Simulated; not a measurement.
## Geometry relaxation of Si$_{2}$N$_{2}$O (part 1 of 2)

The run: geometry relaxation of Si$_{2}$N$_{2}$O (Cmc2₁, 10 atoms in the cell). Method and program: DFT, PBE, plane waves, PAW (unnamed code).

The structure derives from an entry of the Crystallography Open Database. The run did not end well. Figures and captions count atoms from 1; the log counts them from 0 in places.

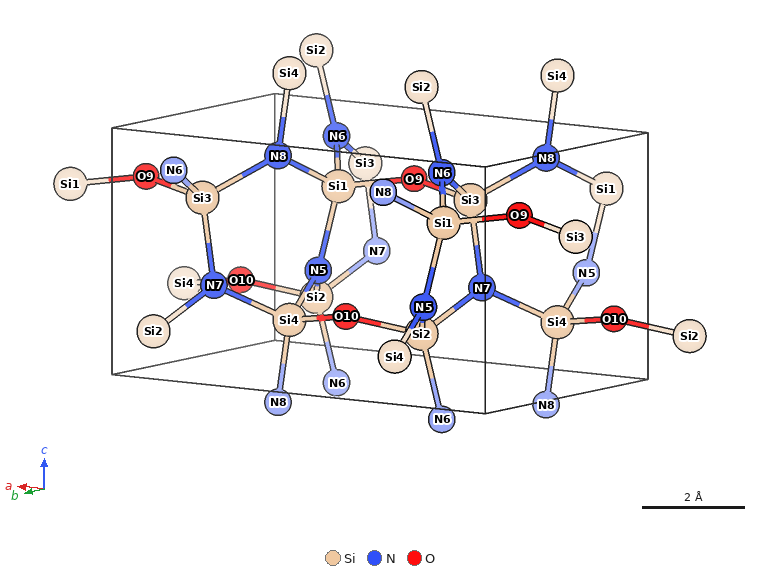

**Figure 1.** The input geometry (ball-and-stick view of the cell 2 times as large as that of the calculation, set on its symmetry axes, seen at an oblique angle; neighbours outside the cell are drawn fainter; atoms are numbered from 1 in the order of the input).

### Outcome

- outcome: stopped at the time limit
- space group (tolerance 0.01 Å): Cmc2₁ (36)
- final cell: a = 5.261 Å, b = 5.261 Å, c = 4.889 Å, α = 90.00°, β = 90.00°, γ = 63.56°
- hardware: 4 threads of AMD EPYC (Zen 3), 189 GiB of memory available, shared host
- wall time: 4.1 min (CPU time 16 min)
- peak memory: 1.8 GiB

### Diagnosis

Settings noted for this run: hamiltonian.pseudopotentials set to {"kind": "paw", "source": "jth"}; basis.ecutwfc removed. The run was cut off by its time limit, so the output is incomplete.

### Input
```yaml
crystal:
  lattice:
    - [4.4816174675, -2.7741297267, 0.0]
    - [4.4816174675, 2.7741297267, 0.0]
    - [0.0, 0.0, 4.8966410011]
  atoms:
    - { symbol: Si, position: [0.0265563431, 0.3273913362, 0.2755526292] }
    - { symbol: Si, position: [0.9734436569, 0.6726086638, 0.7755526292] }
    - { symbol: Si, position: [0.6726086638, 0.9734436569, 0.2755526292] }
    - { symbol: Si, position: [0.3273913362, 0.0265563431, 0.7755526292] }
    - { symbol: "N", position: [0.0957423621, 0.3428419313, 0.6197857898] }
    - { symbol: "N", position: [0.9042576379, 0.6571580687, 0.1197857898] }
    - { symbol: "N", position: [0.6571580687, 0.9042576379, 0.6197857898] }
    - { symbol: "N", position: [0.3428419313, 0.0957423621, 0.1197857898] }
    - { symbol: O, position: [0.7901820871, 0.2098179129, 0.2253231622] }
    - { symbol: O, position: [0.2098179129, 0.7901820871, 0.7253231622] }
kpoints:
  mp_grid: { grid: [6, 6, 6] }
hamiltonian:
  xc: pbe
  pseudopotentials: { kind: paw, source: jth }
scf:
  occupations: { method: fixed }
output:
  forces: true
  eigenvalues: true
  stress: true
relax:
  adjacent_minimum: "off"
  f_tol: 0.001
  max_steps: 60
  cell: { stress_tol: 0.01 }
```

Launched with:
```bash
dft run input.yaml --threads 4 --pin off --max-ram 12288MiB --backend cpu --events-out ev --progress --plain --runs-dir out
```

### Log
```
Warning: [file] the checks of this Si dataset prove no rule for summing its radial tables, as where they were carried onto another mesh than they were made on, and Gregory's rule is taken, under which a leading mesh point left out moves its sums only by what lay on the interval it spanned. That does not make them correct, and they differ from Quantum ESPRESSO's on this file; a re-export a fraction of a mesh step off can move them. hamiltonian.pseudopotentials.radial_quadrature: simpson_from_first_knot sums it by `pw.x`'s rule; on a PAW file no value gives `pw.x`'s numbers. What more to know: hamiltonian.pseudopotentials.radial_quadrature, in the input reference
Warning: [file] the checks of this N dataset prove no rule for summing its radial tables, as where they were carried onto another mesh than they were made on, and Gregory's rule is taken, under which a leading mesh point left out moves its sums only by what lay on the interval it spanned. That does not make them correct, and they differ from Quantum ESPRESSO's on this file; a re-export a fraction of a mesh step off can move them. hamiltonian.pseudopotentials.radial_quadrature: simpson_from_first_knot sums it by `pw.x`'s rule; on a PAW file no value gives `pw.x`'s numbers. What more to know: hamiltonian.pseudopotentials.radial_quadrature, in the input reference
Warning: [file] the checks of this O dataset prove no rule for summing its radial tables, as where they were carried onto another mesh than they were made on, and Gregory's rule is taken, under which a leading mesh point left out moves its sums only by what lay on the interval it spanned. That does not make them correct, and they differ from Quantum ESPRESSO's on this file; a re-export a fraction of a mesh step off can move them. hamiltonian.pseudopotentials.radial_quadrature: simpson_from_first_knot sums it by `pw.x`'s rule; on a PAW file no value gives `pw.x`'s numbers. What more to know: hamiltonian.pseudopotentials.radial_quadrature, in the input reference
Engine: dft, x86_64-unknown-linux-gnu
Pseudopotentials: kind: paw
Pseudopotential: Si, paw, valence charge 4, recommended cutoff 390 eV (normal), Si.paw
Pseudopotential: N, paw, valence charge 5, recommended cutoff 1320 eV (normal), N.paw
Pseudopotential: O, paw, valence charge 6, recommended cutoff 1380 eV (normal), O.paw
Functional definition: PBE
  parameter kappa = 0.804
  parameter beta = 0.06672455060314922
  exchange = pbe_x(kappa = kappa, mu = beta*pi^2/3)
  correlation = pbe_c(beta = beta)
Crystal: 10 atoms, lattice volume = 121.756 Å³
Basis set: ecut = 1380 eV, 14151 PW (Γ), exchange–correlation on 160×160×150 points (8 copies of the dense FFT grid, shifted against one another)
Bands: 34, of which v1, the nominal top of the filled ones, is band 24 counted from 1 (23 counted from 0)
Symmetry: 4 space group operations
Space group: Cmc21 (ITA 36), of the structure as read, at distance tolerance 5.0e-5 Å
k-points: 52 of 216 (time reversal used)
Non-local potential: Si, projectors of the file, l = 0: 2, l = 1: 2
Non-local potential: N, projectors of the file, l = 0: 2, l = 1: 2
Non-local potential: O, projectors of the file, l = 0: 2, l = 1: 2
PAW form: soft (Blöchl's): semilocal exchange-correlation on the pseudo side does not see the compensation charge
PAW one-centre angular grid: Si, 110 points (default); XC on 97 of its mesh's 825 points in the sphere
PAW one-centre angular grid: N, 110 points (default); XC on 64 Gauss nodes
PAW one-centre angular grid: O, 110 points (default); XC on 64 Gauss nodes
Initial density: superposition of atomic densities (chi_scale 0.1, normalization cell, long waves kept (reshape's long-wave potential 0.08 eV rms))
Initial wavefunctions: pseudopotential atomic-orbital guess
Functional: x = pbe(κ = 0.804, μ = 0.2195149727645171), c = pbe(β = 0.06672455060314922)
SCF iter   1: F=—  HF=-5233.641327 eV  |F-HF|=—  |Δ(HF+E_count)|=         —  Δρ=1.49e-1  dr2=2.86e1  ethr=3.10e-3  ⟨swp⟩=6.2  Hψ=10526  notcnv=0  defer=401
preconditioner: auto → Resta (q_TF=auto, 2.336 Å⁻¹)  ε∞=3.2  [insulator: Δε(μ)=5.914 eV  Ē_g=15.888 eV  n_scr=22 (ndim 8)  ℏωp=23.3 eV  f_vac=0.042  ε∞_Penn≈3.2]
SCF iter   2: F=—  HF=-5225.405193 eV  |F-HF|=—  |Δ(HF+E_count)|=    8.24e0  Δρ=4.42e-2  dr2=1.47e0  ethr=3.10e-3  ⟨swp⟩=4.7  Hψ=5388  notcnv=0  defer=394
SCF iter   3: F=—  HF=-5225.224615 eV  |F-HF|=—  |Δ(HF+E_count)|=   1.81e-1  Δρ=2.26e-2  dr2=4.11e-1  ethr=3.06e-3  ⟨swp⟩=1.1  Hψ=2115  notcnv=0  defer=352
SCF iter   4: F=—  HF=-5225.195554 eV  |F-HF|=—  |Δ(HF+E_count)|=   2.91e-2  Δρ=3.66e-3  dr2=1.49e-2  ethr=8.56e-4  ⟨swp⟩=4.1  Hψ=2984  notcnv=0  defer=409
SCF iter   5: F=—  HF=-5225.197499 eV  |F-HF|=—  |Δ(HF+E_count)|=   1.95e-3  Δρ=1.87e-3  dr2=4.03e-3  ethr=3.10e-5  ⟨swp⟩=2.8  Hψ=3577  notcnv=0  defer=415
SCF iter   6: F=—  HF=-5225.198774 eV  |F-HF|=—  |Δ(HF+E_count)|=   1.27e-3  Δρ=7.53e-4  dr2=6.19e-4  ethr=8.40e-6  ⟨swp⟩=2.8  Hψ=2612  notcnv=0  defer=416
SCF iter   7: F=—  HF=-5225.199114 eV  |F-HF|=—  |Δ(HF+E_count)|=   3.40e-4  Δρ=2.18e-4  dr2=4.80e-5  ethr=1.29e-6  ⟨swp⟩=2.6  Hψ=2761  notcnv=0  defer=415
SCF iter   8: F=—  HF=-5225.198941 eV  |F-HF|=—  |Δ(HF+E_count)|=   1.72e-4  Δρ=2.57e-5  dr2=7.70e-7  ethr=1.00e-7  ⟨swp⟩=4.8  Hψ=4857  notcnv=0  defer=412
SCF iter   9: F=-5225.198942 eV  HF=-5225.198942 eV  |F-HF|=2.02e-7  |Δ(HF+E_count)|=   7.91e-7  Δρ=4.21e-6  dr2=2.07e-8  ethr=2.08e-10  ⟨swp⟩=26.2  Hψ=20274  notcnv=0
SCF 1 converged in 9 iterations: F = -5225.198942 eV  dr2 = 2.07e-8
  greatest PAW one-centre occupation: 0.715 electrons in one spin orbital (limit 2), on the O atom at site 9 (counted from 0), in its partial waves of l = 0
relax step   1: F+E_penalty+E_count = -5225.19894208 eV  Δ(F+E_penalty+E_count) = +0.000e0 eV  max|allowed force component| = 7.792e-2 eV/Å  Δτ_max = 0.0000 Å  P = -1.299 GPa  Ω = 121.756 Å³  (9 SCF iters, dr2 threshold 1.00e-7 eV, accepted)
Crystal: 10 atoms, lattice volume = 121.404 Å³
Basis set: ecut = 1380 eV, 14111 PW (Γ), exchange–correlation on 160×160×150 points (8 copies of the dense FFT grid, shifted against one another)
Initial density: handed on by an earlier stage of this run
Initial wavefunctions: those handed on with the density
iter 1 solved again at ethr=1.65e-6 eV; its pass at ethr=3.10e-3 eV (dr2=7.91e-4 eV) is discarded
SCF iter   1: F=—  HF=-5225.201784 eV  |F-HF|=—  |Δ(HF+E_count)|=         —  Δρ=7.81e-4  dr2=7.73e-4  ethr=1.65e-6  ⟨swp⟩=1.9  Hψ=5700  notcnv=0  defer=397
preconditioner: auto → Resta (q_TF=auto, 2.337 Å⁻¹)  ε∞=3.4  [insulator: Δε(μ)=4.930 eV  Ē_g=14.931 eV  n_scr=22 (ndim 8)  ℏωp=23.3 eV  f_vac=0.105  ε∞_Penn≈3.4]
SCF iter   2: F=—  HF=-5225.201417 eV  |F-HF|=—  |Δ(HF+E_count)|=   3.67e-4  Δρ=2.09e-4  dr2=6.86e-5  ethr=1.61e-6  ⟨swp⟩=2.0  Hψ=2691  notcnv=0  defer=415
SCF iter   3: F=—  HF=-5225.201398 eV  |F-HF|=—  |Δ(HF+E_count)|=   1.91e-5  Δρ=9.96e-5  dr2=1.92e-5  ethr=1.43e-7  ⟨swp⟩=2.0  Hψ=2479  notcnv=0  defer=415
SCF iter   4: F=—  HF=-5225.201393 eV  |F-HF|=—  |Δ(HF+E_count)|=   4.48e-6  Δρ=3.17e-5  dr2=1.29e-6  ethr=4.01e-8  ⟨swp⟩=2.2  Hψ=2864  notcnv=0  defer=415
SCF iter   5: F=-5225.201393 eV  HF=-5225.201393 eV  |F-HF|=1.05e-7  |Δ(HF+E_count)|=   2.73e-7  Δρ=2.01e-5  dr2=4.29e-7  ethr=2.08e-9  ⟨swp⟩=16.3  Hψ=14912  notcnv=0
SCF 2 converged in 5 iterations: F = -5225.201393 eV  dr2 = 4.29e-7
relax step   2: F+E_penalty+E_count = -5225.20139324 eV  Δ(F+E_penalty+E_count) = -2.451e-3 eV  max|allowed force component| = 5.339e-2 eV/Å  Δτ_max = 0.0007 Å  P = -0.695 GPa  Ω = 121.404 Å³  energy of the carried Pulay correction = +4.714e-5 eV  (5 SCF iters, dr2 threshold 1.00e-6 eV, accepted)
Crystal: 10 atoms, lattice volume = 121.015 Å³
Basis set: ecut = 1380 eV, 14075 PW (Γ), exchange–correlation on 160×160×150 points (8 copies of the dense FFT grid, shifted against one another)
iter 1 solved again at ethr=2.27e-6 eV; its pass at ethr=3.10e-3 eV (dr2=1.09e-3 eV) is discarded
SCF iter   1: F=—  HF=-5225.203080 eV  |F-HF|=—  |Δ(HF+E_count)|=         —  Δρ=9.25e-4  dr2=1.05e-3  ethr=2.27e-6  ⟨swp⟩=3.0  Hψ=6934  notcnv=0  defer=416
preconditioner: auto → Resta (q_TF=auto, 2.339 Å⁻¹)  ε∞=3.4  [insulator: Δε(μ)=4.955 eV  Ē_g=14.964 eV  n_scr=22 (ndim 8)  ℏωp=23.4 eV  f_vac=0.105  ε∞_Penn≈3.4]
SCF iter   2: F=—  HF=-5225.202765 eV  |F-HF|=—  |Δ(HF+E_count)|=   3.15e-4  Δρ=2.54e-4  dr2=1.06e-4  ethr=2.19e-6  ⟨swp⟩=2.0  Hψ=2573  notcnv=0  defer=323
SCF iter   3: F=—  HF=-5225.202525 eV  |F-HF|=—  |Δ(HF+E_count)|=   2.40e-4  Δρ=1.14e-4  dr2=2.77e-5  ethr=2.22e-7  ⟨swp⟩=2.0  Hψ=2837  notcnv=0  defer=181
SCF iter   4: F=—  HF=-5225.202518 eV  |F-HF|=—  |Δ(HF+E_count)|=   6.36e-6  Δρ=3.82e-5  dr2=2.18e-6  ethr=5.77e-8  ⟨swp⟩=2.9  Hψ=3057  notcnv=0  defer=183
SCF iter   5: F=-5225.202519 eV  HF=-5225.202519 eV  |F-HF|=1.03e-7  |Δ(HF+E_count)|=   3.38e-7  Δρ=2.45e-5  dr2=6.43e-7  ethr=2.08e-9  ⟨swp⟩=16.7  Hψ=15100  notcnv=0
SCF 3 converged in 5 iterations: F = -5225.202519 eV  dr2 = 6.43e-7
  greatest PAW one-centre occupation: 0.715 electrons in one spin orbital (limit 2), on the O atom at site 8 (counted from 0), in its partial waves of l = 0
relax step   3: F+E_penalty+E_count = -5225.20251868 eV  Δ(F+E_penalty+E_count) = -1.125e-3 eV  max|allowed force component| = 1.784e-2 eV/Å  Δτ_max = 0.0021 Å  P = +0.019 GPa  Ω = 121.015 Å³  energy of the carried Pulay correction = +9.948e-5 eV  (5 SCF iters, dr2 threshold 1.00e-6 eV, accepted)
Crystal: 10 atoms, lattice volume = 121.217 Å³
Basis set: ecut = 1380 eV, 14091 PW (Γ), exchange–correlation on 160×160×150 points (8 copies of the dense FFT grid, shifted against one another)
iter 1 solved again at ethr=3.62e-6 eV; its pass at ethr=3.10e-3 eV (dr2=1.74e-3 eV) is discarded
SCF iter   1: F=—  HF=-5225.203257 eV  |F-HF|=—  |Δ(HF+E_count)|=         —  Δρ=1.48e-3  dr2=1.84e-3  ethr=3.62e-6  ⟨swp⟩=3.6  Hψ=7848  notcnv=0  defer=416
preconditioner: auto → Resta (q_TF=auto, 2.338 Å⁻¹)  ε∞=3.4  [insulator: Δε(μ)=4.934 eV  Ē_g=14.955 eV  n_scr=22 (ndim 8)  ℏωp=23.4 eV  f_vac=0.107  ε∞_Penn≈3.4]
SCF iter   2: F=—  HF=-5225.202807 eV  |F-HF|=—  |Δ(HF+E_count)|=   4.50e-4  Δρ=7.57e-4  dr2=4.75e-4  ethr=3.62e-6  ⟨swp⟩=2.0  Hψ=2498  notcnv=0  defer=403
SCF iter   3: F=—  HF=-5225.202730 eV  |F-HF|=—  |Δ(HF+E_count)|=   7.70e-5  Δρ=2.94e-4  dr2=7.45e-5  ethr=9.90e-7  ⟨swp⟩=2.4  Hψ=2592  notcnv=0  defer=296
SCF iter   4: F=—  HF=-5225.202630 eV  |F-HF|=—  |Δ(HF+E_count)|=   9.98e-5  Δρ=7.22e-5  dr2=3.79e-6  ethr=1.55e-7  ⟨swp⟩=2.0  Hψ=2827  notcnv=0  defer=206
SCF iter   5: F=—  HF=-5225.202561 eV  |F-HF|=—  |Δ(HF+E_count)|=   6.94e-5  Δρ=1.17e-5  dr2=1.39e-7  ethr=7.89e-9  ⟨swp⟩=3.0  Hψ=2887  notcnv=0  defer=173
SCF iter   6: F=—  HF=-5225.202561 eV  |F-HF|=—  |Δ(HF+E_count)|=   2.31e-7  Δρ=5.33e-6  dr2=2.81e-8  ethr=4.15e-11  ⟨swp⟩=19.2  Hψ=15846  notcnv=0
SCF iter   7: F=-5225.202561 eV  HF=-5225.202561 eV  |F-HF|=1.88e-9  |Δ(HF+E_count)|=   9.16e-9  Δρ=1.18e-6  dr2=1.44e-9  ethr=4.15e-11  ⟨swp⟩=7.7  Hψ=9368  notcnv=0
SCF 4 converged in 7 iterations: F = -5225.202561 eV  dr2 = 1.44e-9
relax step   4: F+E_penalty+E_count = -5225.20256077 eV  Δ(F+E_penalty+E_count) = -4.209e-5 eV  max|allowed force component| = 3.475e-2 eV/Å  Δτ_max = 0.0147 Å  P = +0.004 GPa  Ω = 121.217 Å³  energy of the carried Pulay correction = +7.229e-5 eV  (7 SCF iters, dr2 threshold 1.99e-8 eV, accepted)
```
